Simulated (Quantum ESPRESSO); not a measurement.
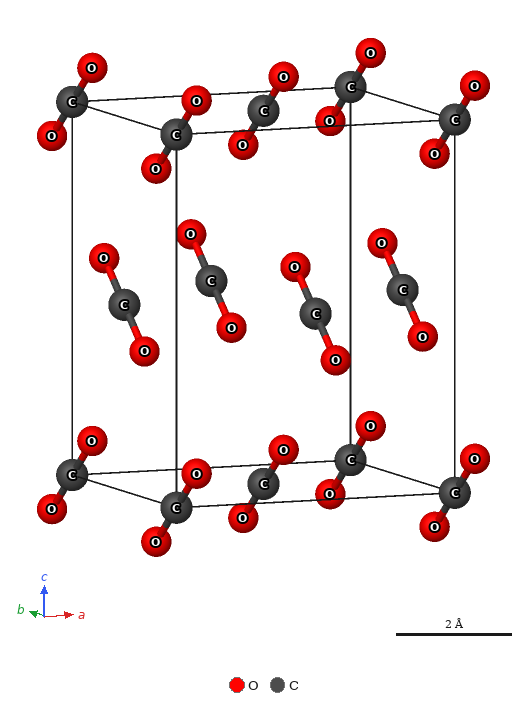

*The structure (ball-and-stick view of the cell 2 times as large as that of the calculation, set on its symmetry axes, seen slightly off an axis). An atom can appear more than once, as a periodic image.*

Near neighbours in the periodic cell (some may lie outside the picture): O has 1 C at 1.17 Å; C has 2 O at 1.17 Å.

**Electronic-structure run of CO₂ (part 1 of 3)**

- system: CO₂ (Cmce, 6 atoms in the cell)
- method: Kohn-Sham DFT of a periodic cell, LDA, GBRV 1.5 LDA, no spin polarisation (Quantum ESPRESSO 7.5)

The structure derives from a Materials Project entry.

Log:
```
This program is part of the open-source Quantum ESPRESSO suite
     for quantum simulation of materials; please cite
         "P. Giannozzi et al., J. Phys.:Condens. Matter 21 395502 (2009);
         "P. Giannozzi et al., J. Phys.:Condens. Matter 29 465901 (2017);
         "P. Giannozzi et al., J. Chem. Phys. 152 154105 (2020);
          URL
     in publications or presentations arising from this work. More details at

     Message from routine setup:
     using ibrav=0 with symmetry is DISCOURAGED, use correct ibrav instead

     K-points division:     npool     =       2
     Subspace diagonalization in iterative solution of the eigenvalue problem:
     a serial algorithm will be used

     G-vector sticks info
     --------------------
     sticks:   dense  smooth     PW     G-vecs:    dense   smooth      PW
     Sum        1297     651    189                64595    22819    3801

     Using Slab Decomposition

     bravais-lattice index     =            0
     lattice parameter (alat)  =       8.0000  a.u.
     unit-cell volume          =     559.4713 (a.u.)^3
     number of atoms/cell      =            6
     number of atomic types    =            2
     number of electrons       =        32.00
     number of Kohn-Sham states=           24
     kinetic-energy cutoff     =      45.0000  Ry
     charge density cutoff     =     360.0000  Ry
     scf convergence threshold =      1.2E-09
     mixing beta               =       0.5000
     number of iterations used =            8  plain     mixing
     Exchange-correlation= SLA  PZ   NOGX NOGC
                           (   1   1   0   0   0   0   0)

     celldm(1)=   8.000000  celldm(2)=   0.000000  celldm(3)=   0.000000
     celldm(4)=   0.000000  celldm(5)=   0.000000  celldm(6)=   0.000000

     crystal axes: (cart. coord. in units of alat)
               a(1) = (   0.622644  -0.563936   0.000000 )
               a(2) = (   0.622644   0.563936   0.000000 )
               a(3) = (   0.000000   0.000000   1.555995 )

     reciprocal axes: (cart. coord. in units 2 pi/alat)
               b(1) = (  0.803027 -0.886625  0.000000 )
               b(2) = (  0.803027  0.886625 -0.000000 )
               b(3) = ( -0.000000  0.000000  0.642676 )

     PseudoPot. # 1 for O  read from file:
     o_lda_v1.2.uspp.F.UPF
     Pseudo is Ultrasoft + core correction, Zval =  6.0
     Generated by new atomic code, or converted to UPF format
     Using radial grid of  737 points,  5 beta functions with:
                l(1) =   0
                l(2) =   0
                l(3) =   1
                l(4) =   1
                l(5) =   2
     Q(r) pseudized with  8 coefficients,  rinner =    0.900   0.900   0.900
                                                       0.900   0.900

     PseudoPot. # 2 for C  read from file:
     c_lda_v1.2.uspp.F.UPF
     Pseudo is Ultrasoft + core correction, Zval =  4.0
     Generated by new atomic code, or converted to UPF format
     Using radial grid of  721 points,  4 beta functions with:
                l(1) =   0
                l(2) =   0
                l(3) =   1
                l(4) =   1
     Q(r) pseudized with  8 coefficients,  rinner =    1.100   1.100   1.100

     atomic species   valence    mass     pseudopotential
     O                 6.00    15.99900     O ( 1.00)
     C                 4.00    12.01100     C ( 1.00)

      8 Sym. Ops., with inversion, found ( 4 have fractional translation)

   Cartesian axes

     site n.     atom                  positions (alat units)
         1        O      tau(   1) = (   0.6226438   0.2182337   0.9462884  )
         2        O      tau(   2) = (   0.6226438  -0.2182337   0.6097062  )
         3        O      tau(   3) = (   0.6226438   0.3457026   0.1682911  )
         4        O      tau(   4) = (   0.6226438  -0.3457026   1.3877035  )
         5        C      tau(   5) = (   0.6226438   0.0000000   0.7779973  )
         6        C      tau(   6) = (   0.0000000   0.0000000   0.0000000  )

     number of k points=    63  Fermi-Dirac smearing, width (Ry)=  0.0037
                       cart. coord. in units 2pi/alat
        k(    1) = (   0.0000000   0.0000000   0.0000000), wk =   0.0078125
        k(    2) = (   0.0000000   0.0000000   0.1606689), wk =   0.0156250
        k(    3) = (   0.0000000   0.0000000  -0.3213379), wk =   0.0078125
        k(    4) = (   0.1003784   0.1108281   0.0000000), wk =   0.0312500
        k(    5) = (   0.1003784   0.1108281   0.1606689), wk =   0.0625000
        k(    6) = (   0.1003784   0.1108281  -0.3213379), wk =   0.0312500
        k(    7) = (   0.2007568   0.2216562   0.0000000), wk =   0.0312500
        k(    8) = (   0.2007568   0.2216562   0.1606689), wk =   0.0625000
        k(    9) = (   0.2007568   0.2216562  -0.3213379), wk =   0.0312500
        k(   10) = (   0.3011353   0.3324843   0.0000000), wk =   0.0312500
        k(   11) = (   0.3011353   0.3324843   0.1606689), wk =   0.0625000
        k(   12) = (   0.3011353   0.3324843  -0.3213379), wk =   0.0312500
        k(   13) = (  -0.4015137  -0.4433124   0.0000000), wk =   0.0156250
        k(   14) = (  -0.4015137  -0.4433124   0.1606689), wk =   0.0312500
        k(   15) = (  -0.4015137  -0.4433124  -0.3213379), wk =   0.0156250
        k(   16) = (   0.2007568   0.0000000   0.0000000), wk =   0.0156250
        k(   17) = (   0.2007568   0.0000000   0.1606689), wk =   0.0312500
        k(   18) = (   0.2007568   0.0000000  -0.3213379), wk =   0.0156250
        k(   19) = (   0.3011353   0.1108281   0.0000000), wk =   0.0312500
        k(   20) = (   0.3011353   0.1108281   0.1606689), wk =   0.0625000
        k(   21) = (   0.3011353   0.1108281  -0.3213379), wk =   0.0312500
        k(   22) = (   0.4015137   0.2216562   0.0000000), wk =   0.0312500
        k(   23) = (   0.4015137   0.2216562   0.1606689), wk =   0.0625000
        k(   24) = (   0.4015137   0.2216562  -0.3213379), wk =   0.0312500
        k(   25) = (  -0.3011353  -0.5541406   0.0000000), wk =   0.0312500
        k(   26) = (  -0.3011353  -0.5541406   0.1606689), wk =   0.0625000
        k(   27) = (  -0.3011353  -0.5541406  -0.3213379), wk =   0.0312500
        k(   28) = (  -0.2007568  -0.4433124   0.0000000), wk =   0.0312500
        k(   29) = (  -0.2007568  -0.4433124   0.1606689), wk =   0.0625000
        k(   30) = (  -0.2007568  -0.4433124  -0.3213379), wk =   0.0312500
        k(   31) = (  -0.1003784  -0.3324843   0.0000000), wk =   0.0312500
        k(   32) = (  -0.1003784  -0.3324843   0.1606689), wk =   0.0625000
        k(   33) = (  -0.1003784  -0.3324843  -0.3213379), wk =   0.0312500
        k(   34) = (   0.0000000  -0.2216562   0.0000000), wk =   0.0156250
        k(   35) = (   0.0000000  -0.2216562   0.1606689), wk =   0.0312500
        k(   36) = (   0.0000000  -0.2216562  -0.3213379), wk =   0.0156250
        k(   37) = (   0.4015137   0.0000000   0.0000000), wk =   0.0156250
        k(   38) = (   0.4015137   0.0000000   0.1606689), wk =   0.0312500
        k(   39) = (   0.4015137   0.0000000  -0.3213379), wk =   0.0156250
        k(   40) = (   0.5018921   0.1108281   0.0000000), wk =   0.0312500
        k(   41) = (   0.5018921   0.1108281   0.1606689), wk =   0.0625000
        k(   42) = (   0.5018921   0.1108281  -0.3213379), wk =   0.0312500
        k(   43) = (  -0.2007568  -0.6649687   0.0000000), wk =   0.0312500
        k(   44) = (  -0.2007568  -0.6649687   0.1606689), wk =   0.0625000
        k(   45) = (  -0.2007568  -0.6649687  -0.3213379), wk =   0.0312500
        k(   46) = (  -0.1003784  -0.5541406   0.0000000), wk =   0.0312500
        k(   47) = (  -0.1003784  -0.5541406   0.1606689), wk =   0.0625000
        k(   48) = (  -0.1003784  -0.5541406  -0.3213379), wk =   0.0312500
        k(   49) = (   0.0000000  -0.4433124   0.0000000), wk =   0.0156250
        k(   50) = (   0.0000000  -0.4433124   0.1606689), wk =   0.0312500
        k(   51) = (   0.0000000  -0.4433124  -0.3213379), wk =   0.0156250
        k(   52) = (   0.6022705   0.0000000   0.0000000), wk =   0.0156250
        k(   53) = (   0.6022705   0.0000000   0.1606689), wk =   0.0312500
        k(   54) = (   0.6022705   0.0000000  -0.3213379), wk =   0.0156250
        k(   55) = (  -0.1003784  -0.7757968   0.0000000), wk =   0.0312500
        k(   56) = (  -0.1003784  -0.7757968   0.1606689), wk =   0.0625000
        k(   57) = (  -0.1003784  -0.7757968  -0.3213379), wk =   0.0312500
        k(   58) = (  -0.0000000  -0.6649687   0.0000000), wk =   0.0156250
        k(   59) = (  -0.0000000  -0.6649687   0.1606689), wk =   0.0312500
        k(   60) = (  -0.0000000  -0.6649687  -0.3213379), wk =   0.0156250
        k(   61) = (  -0.8030274   0.0000000   0.0000000), wk =   0.0078125
        k(   62) = (  -0.8030274   0.0000000   0.1606689), wk =   0.0156250
        k(   63) = (  -0.8030274   0.0000000  -0.3213379), wk =   0.0078125

     Dense  grid:    64595 G-vectors     FFT dimensions: (  48,  48,  80)

     Smooth grid:    22819 G-vectors     FFT dimensions: (  30,  30,  54)

     Check: negative core charge=   -0.000002

     Initial potential from superposition of free atoms

     starting charge      31.9999, renormalised to      32.0000
     Starting wfcs are   24 randomized atomic wfcs

     Self-consistent Calculation

     iteration #  1     ecut=    45.00 Ry     beta= 0.50
     Davidson diagonalization with overlap
     ethr =  1.00E-02,  avg # of iterations =  4.6

     total energy              =    -151.93016274 Ry
     estimated scf accuracy    <       0.75430863 Ry

     iteration #  2     ecut=    45.00 Ry     beta= 0.50
     Davidson diagonalization with overlap
     ethr =  2.36E-03,  avg # of iterations =  2.0

     total energy              =    -152.09638484 Ry
     estimated scf accuracy    <       0.22114943 Ry

     iteration #  3     ecut=    45.00 Ry     beta= 0.50
     Davidson diagonalization with overlap
     ethr =  6.91E-04,  avg # of iterations =  1.5

     total energy              =    -152.13330690 Ry
     estimated scf accuracy    <       0.01115647 Ry

     iteration #  4     ecut=    45.00 Ry     beta= 0.50
     Davidson diagonalization with overlap
     ethr =  3.49E-05,  avg # of iterations =  7.0

     total energy              =    -152.13401523 Ry
     estimated scf accuracy    <       0.00092326 Ry

     iteration #  5     ecut=    45.00 Ry     beta= 0.50
     Davidson diagonalization with overlap
     ethr =  2.89E-06,  avg # of iterations =  3.8

     total energy              =    -152.13413300 Ry
     estimated scf accuracy    <       0.00002143 Ry

     iteration #  6     ecut=    45.00 Ry     beta= 0.50
     Davidson diagonalization with overlap
     ethr =  6.70E-08,  avg # of iterations =  2.0

     total energy              =    -152.13413898 Ry
     estimated scf accuracy    <       0.00000087 Ry

     iteration #  7     ecut=    45.00 Ry     beta= 0.50
     Davidson diagonalization with overlap
     ethr =  2.73E-09,  avg # of iterations =  2.0

     total energy              =    -152.13413910 Ry
     estimated scf accuracy    <       0.00000010 Ry

     iteration #  8     ecut=    45.00 Ry     beta= 0.50
     Davidson diagonalization with overlap
     ethr =  3.15E-10,  avg # of iterations =  2.0

     total energy              =    -152.13413912 Ry
     estimated scf accuracy    <          2.8E-09 Ry

     iteration #  9     ecut=    45.00 Ry     beta= 0.50
     Davidson diagonalization with overlap
     ethr =  8.83E-12,  avg # of iterations =  2.0

     total energy              =    -152.13413912 Ry
     estimated scf accuracy    <          1.5E-09 Ry

     iteration # 10     ecut=    45.00 Ry     beta= 0.50
     Davidson diagonalization with overlap
     ethr =  4.80E-12,  avg # of iterations =  1.0

     End of self-consistent calculation

          k = 0.0000 0.0000 0.0000 (  2857 PWs)   bands (ev):

   -22.2650 -22.0851 -21.0940 -21.0084  -6.9498  -6.8612  -6.8469  -5.8530
    -5.3335  -5.2712  -5.2696  -5.2345  -2.7534  -2.7135  -2.3807  -2.3291
     4.5934   5.2539   5.8155   5.9617   6.8720   7.5297  10.8546  13.6676

          k = 0.0000 0.0000 0.1607 (  2851 PWs)   bands (ev):

   -22.2409 -22.1141 -21.0788 -21.0187  -7.0606  -7.0096  -6.4759  -5.8020
    -5.4130  -5.3254  -5.3201  -5.2502  -2.6997  -2.6516  -2.4364  -2.3757
     4.8768   5.3510   5.8496   5.9886   6.6565   6.8972  11.7138  13.9310

          k = 0.0000 0.0000-0.3213 (  2866 PWs)   bands (ev):

   -22.1799 -22.1799 -21.0464 -21.0464  -7.0911  -7.0911  -6.0157  -6.0157
    -5.4534  -5.4534  -5.2863  -5.2863  -2.5691  -2.5691  -2.5067  -2.5067
     5.5928   5.5928   5.6770   5.6770   6.3896   6.3896  13.2756  13.2756

          k = 0.1004 0.1108 0.0000 (  2856 PWs)   bands (ev):

   -22.2415 -22.0735 -21.0977 -21.0203  -7.1059  -6.8613  -6.6649  -5.9450
    -5.4409  -5.4181  -5.2968  -5.2695  -2.7201  -2.5770  -2.3592  -2.2769
     4.8489   5.3704   5.8070   6.0469   6.8297   7.7320  10.8516  13.1606

          k = 0.1004 0.1108 0.1607 (  2844 PWs)   bands (ev):

   -22.2188 -22.1003 -21.0841 -21.0298  -7.1347  -6.9578  -6.4571  -5.8726
    -5.5393  -5.4124  -5.3681  -5.2883  -2.6730  -2.5378  -2.4044  -2.3100
     5.1056   5.4614   5.9440   5.9603   6.6655   7.0948  11.6992  13.3868

          k = 0.1004 0.1108-0.3213 (  2862 PWs)   bands (ev):

   -22.1617 -22.1617 -21.0550 -21.0550  -7.0931  -7.0931  -6.0653  -6.0653
    -5.5183  -5.5183  -5.3523  -5.3523  -2.5600  -2.5600  -2.3992  -2.3992
     5.6487   5.6487   5.8673   5.8673   6.4520   6.4520  13.1963  13.1963

          k = 0.2008 0.2217 0.0000 (  2850 PWs)   bands (ev):

   -22.1797 -22.0473 -21.1073 -21.0516  -7.2373  -6.9087  -6.4193  -6.2385
    -5.7663  -5.5535  -5.3606  -5.3138  -2.6551  -2.3559  -2.3107  -2.1578
     5.5347   5.5496   5.9831   6.1579   6.8025   8.1811  10.9133  12.2556

          k = 0.2008 0.2217 0.1607 (  2853 PWs)   bands (ev):

   -22.1614 -22.0679 -21.0980 -21.0588  -7.2088  -6.9238  -6.4979  -6.0821
    -5.8289  -5.5560  -5.4117  -5.2956  -2.6307  -2.4358  -2.2555  -2.1647
     5.6048   5.7548   6.0716   6.1199   6.6987   7.5890  11.6709  12.4319

          k = 0.2008 0.2217-0.3213 (  2846 PWs)   bands (ev):

   -22.1158 -22.1158 -21.0773 -21.0773  -7.0872  -7.0872  -6.2821  -6.2821
    -5.6771  -5.6771  -5.3595  -5.3595  -2.5494  -2.5494  -2.1974  -2.1974
     5.8219   5.8219   6.1863   6.1863   6.7780   6.7780  12.6702  12.6702

          k = 0.3011 0.3325 0.0000 (  2847 PWs)   bands (ev):

   -22.1040 -22.0298 -21.1164 -21.0886  -7.2768  -7.0272  -6.4748  -6.3075
    -5.9658  -5.6355  -5.4217  -5.3679  -2.5650  -2.3920  -2.1189  -2.0694
     5.5953   5.8906   6.4110   6.7197   6.8843   8.4360  11.1660  11.5358

          k = 0.3011 0.3325 0.1607 (  2848 PWs)   bands (ev):

   -22.0932 -22.0408 -21.1124 -21.0927  -7.2157  -6.9525  -6.6671  -6.3623
    -5.8767  -5.6530  -5.4097  -5.3253  -2.5732  -2.4556  -2.0855  -2.0569
     5.6665   5.8991   6.4648   6.7993   6.8653   8.0292  11.2424  11.9326

          k = 0.3011 0.3325-0.3213 (  2850 PWs)   bands (ev):

   -22.0670 -22.0670 -21.1027 -21.1027  -7.0394  -7.0394  -6.6127  -6.6127
    -5.7322  -5.7322  -5.3394  -5.3394  -2.5460  -2.5460  -2.0525  -2.0525
     5.8188   5.8188   6.6160   6.6160   7.3421   7.3421  11.5317  11.5317

          k =-0.4015-0.4433 0.0000 (  2852 PWs)   bands (ev):

   -22.0467 -22.0467 -21.1129 -21.1129  -7.1957  -7.1957  -6.4560  -6.4560
    -5.8015  -5.8015  -5.4142  -5.4142  -2.4690  -2.4690  -2.0463  -2.0463
     5.7181   5.7181   6.7418   6.7418   7.8590   7.8590  11.5713  11.5713

          k =-0.4015-0.4433 0.1607 (  2854 PWs)   bands (ev):

   -22.0463 -22.0463 -21.1135 -21.1135  -7.1149  -7.1149  -6.6038  -6.6038
    -5.7645  -5.7645  -5.3721  -5.3721  -2.5094  -2.5094  -2.0232  -2.0232
     5.7560   5.7560   6.7661   6.7661   7.7854   7.7854  11.1556  11.1556

          k =-0.4015-0.4433-0.3213 (  2836 PWs)   bands (ev):

   -22.0458 -22.0458 -21.1142 -21.1142  -6.9445  -6.9445  -6.8287  -6.8287
    -5.7405  -5.7405  -5.3293  -5.3293  -2.5467  -2.5467  -2.0034  -2.0034
     5.7954   5.7954   6.7950   6.7950   7.7051   7.7051  10.9778  10.9778

          k = 0.2008 0.0000 0.0000 (  2855 PWs)   bands (ev):

   -22.2260 -22.0590 -21.0997 -21.0281  -6.9966  -6.9316  -6.7948  -5.9414
    -5.5324  -5.4516  -5.3353  -5.2833  -2.6449  -2.6001  -2.3332  -2.2867
     4.9855   5.4977   5.8501   6.1610   6.9180   7.8500  10.8499  13.5819

          k = 0.2008 0.0000 0.1607 (  2857 PWs)   bands (ev):

   -22.2035 -22.0857 -21.0870 -21.0367  -7.0921  -7.0562  -6.4676  -5.8725
    -5.5212  -5.4795  -5.4139  -5.3903  -2.6084  -2.5875  -2.3553  -2.3092
     5.2279   5.5683   6.0227   6.0923   6.7417   7.2105  11.6786  13.7187

          k = 0.2008 0.0000-0.3213 (  2842 PWs)   bands (ev):

   -22.1467 -22.1467 -21.0598 -21.0598  -7.1322  -7.1322  -6.0181  -6.0181
    -5.5357  -5.5357  -5.4735  -5.4735  -2.5658  -2.5658  -2.3624  -2.3624
     5.6669   5.6669   6.1558   6.1558   6.4637   6.4637  13.1161  13.1161

          k = 0.3011 0.1108 0.0000 (  2839 PWs)   bands (ev):

   -22.1724 -22.0293 -21.1078 -21.0553  -7.1267  -7.0086  -6.5930  -6.1767
    -5.7603  -5.6390  -5.3725  -5.3131  -2.6082  -2.3852  -2.3391  -2.1950
     5.5508   5.7002   5.9870   6.3620   6.9604   8.2857  10.9090  12.7230

          k = 0.3011 0.1108 0.1607 (  2850 PWs)   bands (ev):

   -22.1528 -22.0518 -21.0986 -21.0617  -7.1825  -7.0504  -6.4536  -6.0501
    -5.8131  -5.6169  -5.4573  -5.3777  -2.5984  -2.4686  -2.2781  -2.1887
     5.6918   5.8083   6.1176   6.3473   6.8177   7.6922  11.6452  12.8605

          k = 0.3011 0.1108-0.3213 (  2844 PWs)   bands (ev):

   -22.1038 -22.1038 -21.0788 -21.0788  -7.1631  -7.1631  -6.1361  -6.1361
    -5.7192  -5.7192  -5.4883  -5.4883  -2.5544  -2.5544  -2.2156  -2.2156
     5.8970   5.8970   6.3489   6.3489   6.8580   6.8580  12.7447  12.7447

          k = 0.4015 0.2217 0.0000 (  2849 PWs)   bands (ev):

   -22.1030 -22.0068 -21.1168 -21.0905  -7.2188  -7.0854  -6.4850  -6.3434
    -6.0512  -5.6583  -5.4449  -5.3857  -2.5153  -2.3842  -2.2036  -2.0911
     5.7185   6.0007   6.3780   6.8294   7.0139   8.6507  11.1436  11.8478

          k = 0.4015 0.2217 0.1607 (  2843 PWs)   bands (ev):

   -22.0894 -22.0213 -21.1126 -21.0940  -7.2338  -7.0369  -6.6178  -6.2386
    -5.9833  -5.6725  -5.5103  -5.3731  -2.5398  -2.4414  -2.1666  -2.0669
     5.8016   6.0316   6.4354   6.8338   7.0330   8.2213  11.3611  12.0784

          k = 0.4015 0.2217-0.3213 (  2850 PWs)   bands (ev):

   -22.0558 -22.0558 -21.1030 -21.1030  -7.1512  -7.1512  -6.4445  -6.4445
    -5.7739  -5.7739  -5.4604  -5.4604  -2.5281  -2.5281  -2.0894  -2.0894
     5.9725   5.9725   6.6069   6.6069   7.5065   7.5065  11.6915  11.6915

          k =-0.3011-0.5541 0.0000 (  2852 PWs)   bands (ev):
```

A run of the LDA band structure behind this (6 atoms in its input) took 33 s of wall time on 2 MPI ranks of Intel Xeon 6975P-C (Granite Rapids). The host was shared, so the time is rough.
